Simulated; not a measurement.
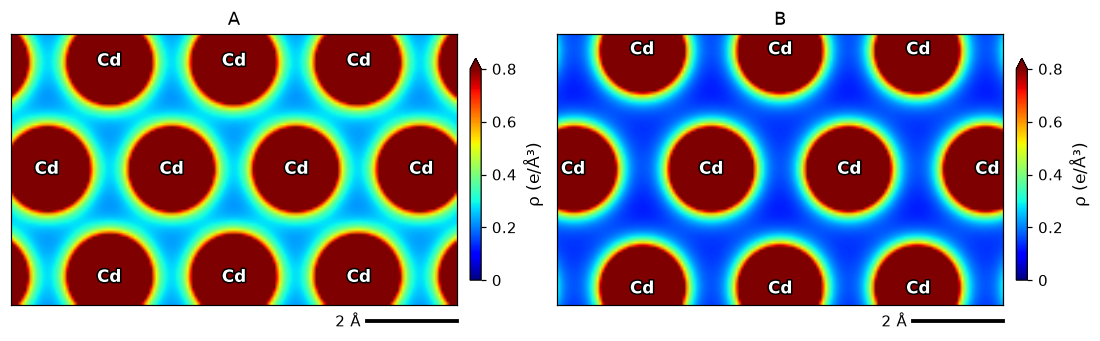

Cd. The valence charge density (pseudo) of two cells that differ in size and shape, on the (001) plane of each (indices in the axes of the calculation cell), at one length scale and on one colour scale; one has 21.1 and the other 21.9 Å³ an atom.

Space group P6₃/mmc.

The calculation used DFT r2SCAN, scalar-relativistic, plane waves, PAW.

The density is the valence pseudo-density of a PAW calculation; it isn't the true density close to the nuclei.

The larger cell:

```
CELL_PARAMETERS angstrom
3.08026 0.00000 0.00000
-1.54013 2.66758 0.00000
0.00000 0.00000 5.32944
ATOMIC_POSITIONS crystal
Cd 0.33333 0.66667 0.25000
Cd 0.66667 0.33333 0.75000
```

The smaller cell: a = 2.784 Å, b = 2.784 Å, c = 6.292 Å, α = 90.00°, β = 90.00°, γ = 120.00°.

### Which is the denser cell? Describe the effect of the change.

Panel A is the smaller cell, by 4 % in volume. From the larger cell to the smaller, the shortest Cd–Cd contact goes from 3.08 to 2.78 Å, and the density at its midpoint from 0.17 to 0.28 e/Å³; the pressure goes from −1.0 to 9 GPa.

Time and hardware: of two timed runs behind this (r2SCAN cell relaxation; inputs of 2 atoms), the shorter took 3.4 min of wall time and the longer 3.8 min, on one thread of Arm Neoverse V2. The hosts were shared, so the times are rough. The program was a development build.
